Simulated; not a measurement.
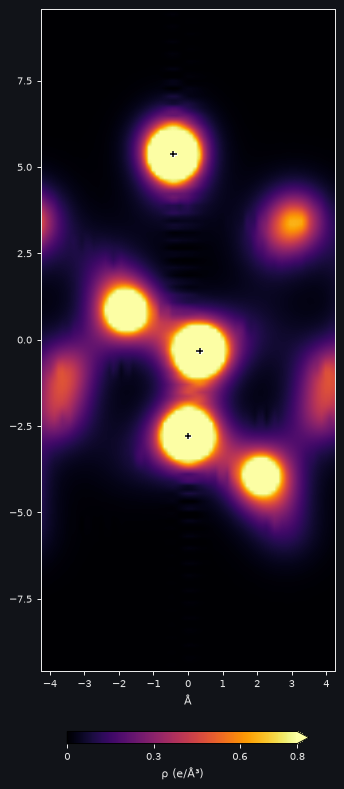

The valence pseudo-density on a plane through atoms (crosses mark nuclei in the plane).

These are results of DFT PBE, scalar-relativistic, plane waves, PAW, not measurements.

Candidates:
A. SnS, a = 4.12 Å, b = 11.82 Å, c = 4.12 Å, α = 90.00°, β = 90.00°, γ = 90.00°. Space group Cmcm.
B. Ge (slab), a = 4.06 Å, b = 7.83 Å, c = 25.76 Å, α = 90.00°, β = 90.00°, γ = 105.03°. Not relaxed (largest force component 0.4 eV/Å).
C. CaF2, a = 5.51 Å, b = 5.51 Å, c = 5.51 Å, α = 90.00°, β = 90.00°, γ = 90.00°. Space group Fm-3m.

> Which system is this?

Candidate B: Ge on the (11̄0) plane of the calculation cell, a cut from vacuum to vacuum, which holds Ge. Ge–Ge (2.49 Å): the density is about 0.45 e/Å³ at the midpoint.

Run times: 3 timed runs behind this (inputs of 3 to 14 atoms) took 2.8 s to 3.6 min of wall time each, on 1 to 4 threads of various Arm Neoverse and Intel Xeon processors. The hosts were shared, so the times are rough. The program was a development build.
